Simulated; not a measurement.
The structure in question:

```yaml
crystal:
  lattice:
    - [3.27620, 0.00000, 0.00000]
    - [-1.63810, 2.83727, 0.00000]
    - [0.00000, 0.00000, 12.73177]
  atoms:
    - { symbol: Mo, position: [0.33333, 0.66667, 0.25000] }
    - { symbol: Mo, position: [0.66667, 0.33333, 0.75000] }
    - { symbol: Se, position: [0.33333, 0.66667, 0.61848] }
    - { symbol: Se, position: [0.66667, 0.33333, 0.11848] }
    - { symbol: Se, position: [0.33333, 0.66667, 0.88152] }
    - { symbol: Se, position: [0.66667, 0.33333, 0.38152] }
```

Interpret the file: composition, symmetry and coordination.

Answer. The solid is MoSe$_{2}$. Symmetry: P6_3/mmc (No. 194), primitive hexagonal lattice. The structure is of the kind named 2H molybdenite (MoS₂) type. With Z = 2, the cell contains 2 Mo, 4 Se. The polyhedra are MoSe6 trigonal prisms; they share edges. The Mo atoms are each bonded to six Se in a trigonal prismatic arrangement at 2.53 Å. The neighbours of Se are three Mo in a trigonal pyramidal arrangement at 2.53 Å. Some metal-metal contacts may not be counted. The contacts within bonding distance build MoSe2 layers parallel to (001).

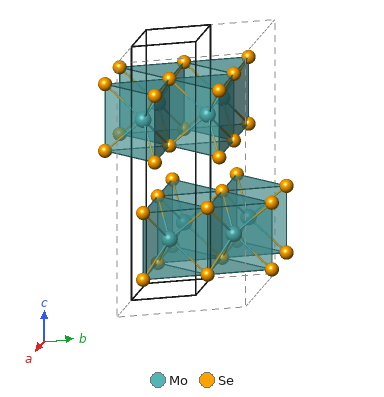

The image is a polyhedral drawing of a crystal, viewed slightly off an axis. The structure is repeated 2×2×1 times; solid lines mark one conventional unit cell. Some neighbours outside the box are added.

Provenance: a structure as deposited in the Crystallography Open Database. Earlier steps of the study may have refined or changed the cell and positions. A calculation with the program used it as input.

Timing: a run of the PBE+D3(BJ) single point behind this (6 atoms in its input) took 49 s of wall time on 2 threads of Arm Neoverse V2, with a peak memory of 0.75 GiB. The command was `dft run input.yaml --threads 2 --pin off --max-ram 5120MiB --backend cpu --events-out ev --progress --plain --runs-dir out`. The host was shared, so the time is rough. The program was a development build.
